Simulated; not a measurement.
Convergence test: the plane-wave cutoff (density cutoff scaled with it) is varied and all else is held.
The run: FeN (F-43m, 2 atoms in the cell), by DFT, PBE, all-electron LAPW, scalar-relativistic; 13×13×13 k-mesh, Fermi–Dirac smearing of 0.05 eV, collinear spins.
ΔE is the free energy less its value at the largest setting, 320 eV.
Dashed lines or grey bands mark the tolerance: 1 meV/atom and 0.1 GPa.
The pressure holds the program's Pulay correction for the finite basis; without it, low cutoffs would be much further off.
Values: 180 eV, 220 eV, 260 eV and 320 eV.

Question: How do the results converge (to 1 meV/atom and 0.1 GPa)?

Answer: The free energy at the last setting but one, 260 eV, is still more than 1 meV/atom from the largest setting's value, so the scan doesn't show it converged. It is off by 230 meV/atom at 180 eV, 73 meV/atom at 220 eV and 21 meV/atom at 260 eV (always above it). The pressure at the last setting but one, 260 eV, is still more than 0.1 GPa from the largest setting's value, so the scan doesn't show it converged. It is −11.5 GPa at 180 eV, −13.3 GPa at 220 eV, −13.9 GPa at 260 eV and −14.1 GPa at 320 eV. The smaller bases give higher energies, which fall towards the limit as the basis grows.

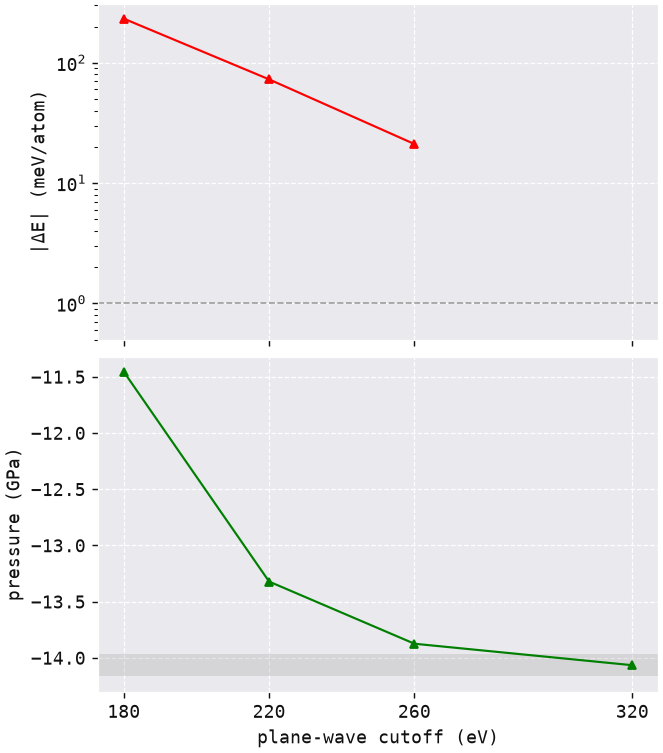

Cost: 4 timed runs behind this (inputs of 2 atoms) took 21 to 28 s of wall time each, on one thread (processor not recorded). The program was a development build.
